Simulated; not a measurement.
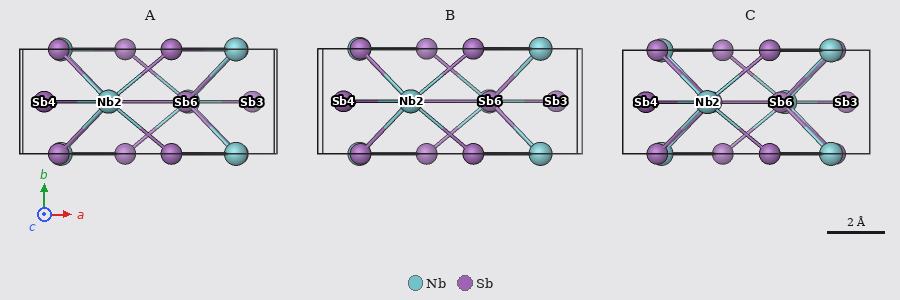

3 geometries from one relaxation of crystalline NbSb2 (a generated structure, set up in C2/m) (coarse preliminary run), in shuffled order. Style: ball-and-stick. Shown: the conventional cell (2 times the calculation's cell), along the c axis. Lengths and directions refer to the drawn axes.

Case: As → Sb on all its sites, cell and atoms relaxed.

Level of theory: DFT r2SCAN, scalar-relativistic, plane waves, PAW. (plane-wave cutoff 500 eV; k-point mesh 6 × 6 × 4; occupations gaussian; smearing width 0.1 eV; no spin polarisation; cell and atoms relaxed; force threshold 0.05 eV/Å; at most 60 steps)

Put them in the order of the run, from the start to the converged end.

Answer. C, B, A. They are steps 0, 1, 5, at +0.248 eV per cell of the calculation, +0.144 eV per cell of the calculation relative to the last. The largest moves relative to the cell, 0.072 Å, are those of Sb atoms. By element the largest moves are Sb 0.072 Å, Nb 0.049 Å. The drawn cell changes as follows: a 9.998 → 10.280 Å (+2.8 %), b 3.643 → 3.677 Å (+0.9 %), c 8.363 → 8.404 Å (+0.5 %), β 119.5° → 120.1°; the volume changes by +3.6 %. Among the contacts that change: Sb–Sb 2.609 → 2.806 Å, Sb–Sb 3.156 → 3.285 Å, Nb–Nb 3.244 → 3.167 Å, Nb–Sb 2.931 → 3.004 Å. Among the angles between lasting bonds that change: Nb–Sb–Sb 113.2° → 110.3°. The space group stays C2/m (No. 12). After 3 accepted moves (5 points after the start) the energy has fallen by 0.248 eV per cell of the calculation. Largest force component: 1.4 eV/Å at the start, 0.044 eV/Å at the end. Pressure: 4.89 GPa at the start and 0.11 GPa at the end. The line search rejected the trial step at point 3 of the run, counted from 0. At 1 point the geometry stayed and the basis and grid were re-selected for the new cell (energy shift of 1.2 meV per cell of the calculation at most each time). Cost: 2.5 min on 1 thread of Oxide Virtual Turin-like Processor (Zen 5) (shared host), peak memory 1.1 GiB.
